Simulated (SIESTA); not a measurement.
# Energy of Pb along an even scaling of the cell

System: Pb (Fd-3m, 2 atoms in the cell).
Method: Kohn-Sham DFT of a periodic cell, PBEsol, PseudoDojo 0.4 standard, converted to PSML, no spin polarisation (SIESTA 5.4.2).

The 7 runs differ only in the geometry, by an even scaling of the cell at fixed fractional positions. The structure derives from a Materials Project entry.

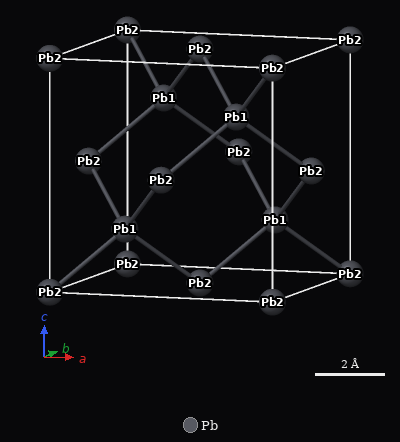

Figure 1. The structure of run 4 (ball-and-stick view of the cell 4 times as large as that of the calculation, set on its symmetry axes, seen slightly off an axis; atoms are numbered from 1 in the order of the input). An atom can appear more than once, as a periodic image.

**Input of run 4**
```
SystemName                      Pb
SystemLabel                     Pb
NumberOfSpecies                 1
NumberOfAtoms                   2
%block ChemicalSpeciesLabel
  1  82 Pb
%endblock ChemicalSpeciesLabel

LatticeConstant                 1.0 Ang
%block LatticeVectors
     0.0000000000     3.4390000555     3.4390000555
     3.4390000555     0.0000000000     3.4390000555
     3.4390000555     3.4390000555     0.0000000000
%endblock LatticeVectors
AtomicCoordinatesFormat         Fractional
%block AtomicCoordinatesAndAtomicSpecies
     0.2500000000     0.2500000000     0.2500000000  1  Pb
     0.0000000000     0.0000000000     0.0000000000  1  Pb
%endblock AtomicCoordinatesAndAtomicSpecies

%block kgrid.MonkhorstPack
    7   0   0  0.0
    0   7   0  0.0
    0   0   7  0.0
%endblock kgrid.MonkhorstPack
XC.Functional                   GGA
XC.Authors                      PBEsol
PAO.BasisSize                   DZP
PAO.EnergyShift                 0.003 Ry
Mesh.Cutoff                     500 Ry
OccupationFunction              FD
ElectronicTemperature           0.05 eV
MaxSCFIterations                120
SCF.MustConverge                false
SCF.Mixer.Method                Pulay
SCF.Mixer.Weight                0.25
SCF.Mixer.History               8
SCF.DM.Tolerance                5.0e-05
SCF.H.Tolerance                 1.0e-03 eV
WriteForces                     true
Charge.Mulliken                 end
Charge.Hirshfeld                end
Charge.Voronoi                  end
SaveRho                         true
SaveElectrostaticPotential      true
%block PAO.Basis
  Pb 4
  n=6 0 2
    6.155 0.000
  n=6 1 2
    8.826 0.000
  n=5 2 2
    4.164 0.000
  n=6 2 1
    8.826
%endblock PAO.Basis
```

Command:
```bash
siesta < Pb.fdf > Pb.out 2>&1
```

Run 3 has the same physical settings and fractional positions; its lattice vectors (Å) are:
```
   0.000000    3.415919    3.415919
   3.415919    0.000000    3.415919
   3.415919    3.415919    0.000000
```

**Results, with one run withheld**

```csv
run,volume per atom (Å³),"free energy per atom, from the lowest run given (meV)",pressure (GPa)
1,38.232,33.98,3.39
2,39.045,19.26,2.46
3,39.859,?,?
4,40.672,2.63,0.87
5,41.486,0.00,0.19
6,42.299,0.85,−0.37
7,43.112,4.06,−0.90
```

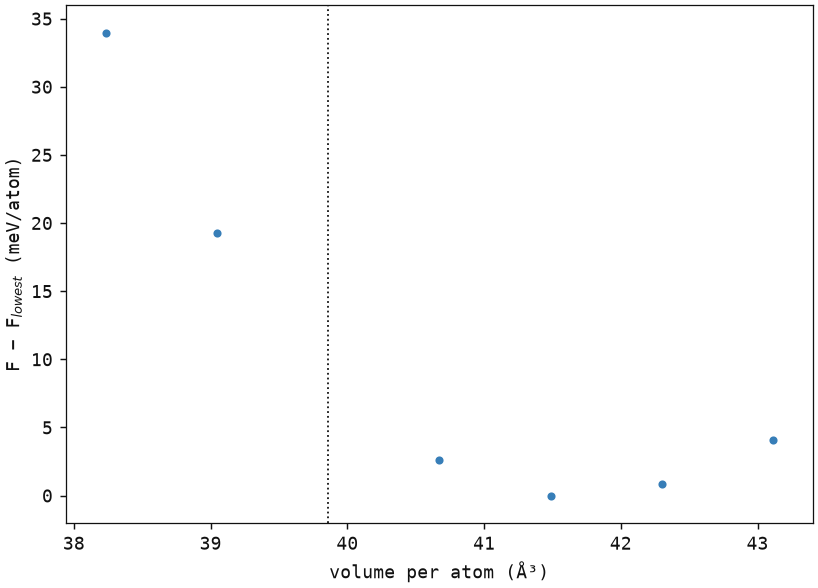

Figure 2. Free energy per atom of the runs given; the dotted line marks run 3.

Fit the runs given and predict run 3.

A cubic polynomial in V^(−2/3) (the Birch–Murnaghan form), fitted to the 6 runs given, misses them by at most 0.17 meV per atom. With x = V^(−2/3) − 0.08445 Å⁻², it reads F = 2.305 + 3565.5 x + 1.3575e+06 x² + 8.3627e+06 x³ (meV per atom). At run 3 it gives 8.90 meV per atom, and the run itself gives 8.94. The slope of the fit gives a pressure −dF/dV of 1.61 GPa there, and the run prints 1.64 GPa. The fit has its minimum at 41.729 Å³ per atom, where V d²F/dV² gives 31.2 GPa: the bulk modulus at this level, since symmetry fixes the shape and the positions.

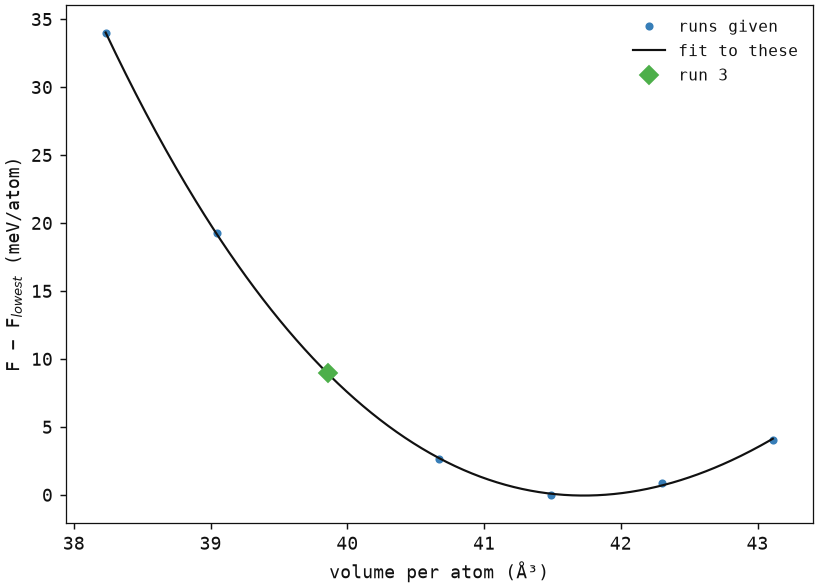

Figure 3. The fit and the withheld run.

**Some lines of the output (run 3)**
```
[...]
outcell: Cell volume (Ang**3)        :     79.7173
stepf: Fermi-Dirac step function
siesta: Etot    =     -3822.863562
siesta: FreeEng =     -3822.869688
        iscf     Eharris(eV)        E_KS(eV)     FreeEng(eV)     dDmax    Ef(eV) dHmax(eV)
siesta: E_KS(eV) =            -3822.9693
siesta: E_KS - E_eggbox =     -3822.9693
siesta: Etot    =     -3822.969253
siesta: FreeEng =     -3822.975357
siesta:         Fermi =      -4.247534
siesta: Cell volume =         79.717307 Ang**3
    Orbital volume contribution        =           3.092403 eV
```

Notes: Points of doubt noted for this run: mulliken charges of long orbitals. Spin–orbit coupling is left out, which matters for Pb. With a small basis of atomic orbitals these values can differ much from converged plane-wave results.

Cost: 7 timed runs behind this (PBEsol single point; inputs of 2 atoms) took 24 to 30 s of wall time each (median 27 s), on one thread of Intel Xeon Platinum 8488C (Sapphire Rapids). The hosts were shared, so the times are rough.
